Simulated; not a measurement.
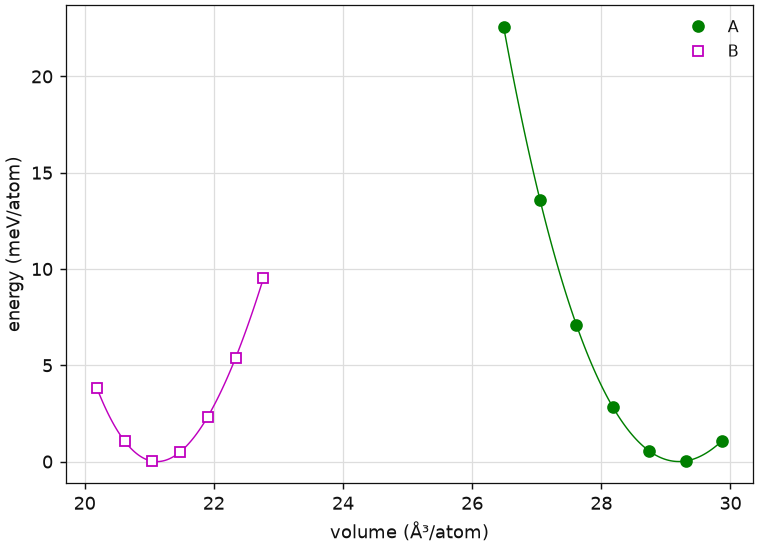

The figure compares two calculations of the energy against volume, each curve from its own zero. The first is for NaCl, space group Pm-3m (No. 221).

The cell holds 2 atoms.

How it was computed, with an electronic-structure code: plane-wave DFT, no spin polarisation; energies at scaled volumes of the given cell, shape and fractions fixed, counted from the fit's minimum, third-order Birch-Murnaghan fit. Level: PBE0.

k mesh 4×4×4; occupations Fermi–Dirac; smearing width 0.05 eV; potentials built-in PAW; wave cutoff 420 eV; density cutoff 1680 eV.

In the second, Na is replaced by Tl on all its sites, which gives TlCl in the same structure.

Which of A and B is the second calculation, and what did the change do?

Answer. A. The equilibrium volume rises from 21.12 to 29.20 Å³/atom (+38 %) and the bulk modulus falls from 27.4 to 23.6 GPa (−14 %).

For NaCl, limits of the calculation: coarse k mesh.

For TlCl, limits of the calculation: spin-orbit coupling left out, heavy elements.

V0 and the bulk modulus come from third-order Birch–Murnaghan fits.

Time and hardware: of two timed runs behind this (PBE0 equation of state; inputs of 2 atoms), the shorter took 28 s of wall time and the longer 39 s, on 2 threads of AMD EPYC 7R13 (Zen 3). The hosts were shared with other jobs. The program was a development build.
